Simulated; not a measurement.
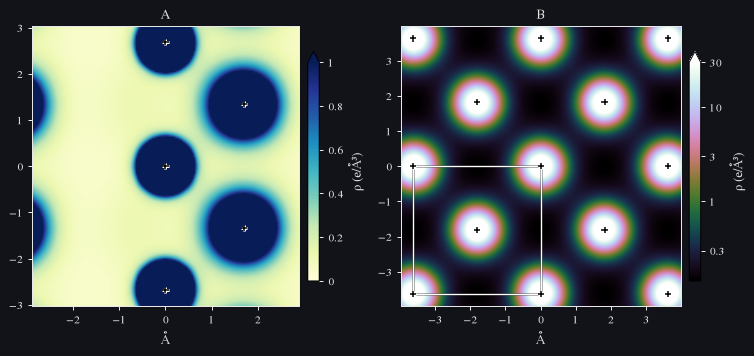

The valence electron density of 2 systems, each on a plane through atoms (crosses mark nuclei in the plane).

Computed with DFT PBE, scalar-relativistic, plane waves, PAW.

System 1: Cu, the (010) plane of the conventional cell. Space group Fm-3m; computed without spin polarisation.

System 2: MgO, the (11̄0) plane of the calculation cell. Space group P-6m2; a cell that goes back to a database of computed crystals (as listed there, or changed since), not necessarily the ambient phase.

```xyz
8
Lattice="1.4689 2.5441 2.6798 -1.4689 -2.5441 2.6798 4.4066 -2.5441 0.0000" Properties=species:S:1:pos:R:3 pbc="T T T"
Mg    0.0000    0.0000    2.6798
Mg    1.4689   -2.5441    2.6798
Mg    2.9377    0.0000    2.6798
Mg    0.0000    0.0000    0.0000
O     1.4688   -0.8480    4.0197
O     4.4066   -0.8480    1.3399
O     2.9377   -3.3922    1.3399
O     1.4688   -0.8480    1.3399
```

Q: Which map belongs to which system?

A: Panel A is system 2, MgO: the plane holds Mg and O. Mg–O (2.16 Å): the density is about 0.31 e/Å³ at the midpoint. Panel B is system 1, Cu: the plane holds Cu. Cu–Cu (2.57 Å): the density is about 0.26 e/Å³ at the midpoint.

Of two timed runs behind this (PBE single point), the shorter needed 7.6 s of wall time and the longer 12 s, on one thread of Arm Neoverse V1 or Intel Xeon 6975P-C (Granite Rapids). Launch command: `dft run input.yaml --threads 1 --pin off --max-ram 2560MiB --backend cpu --events-out ev --progress --plain --runs-dir out`. The hosts were shared, and the program was a development build.
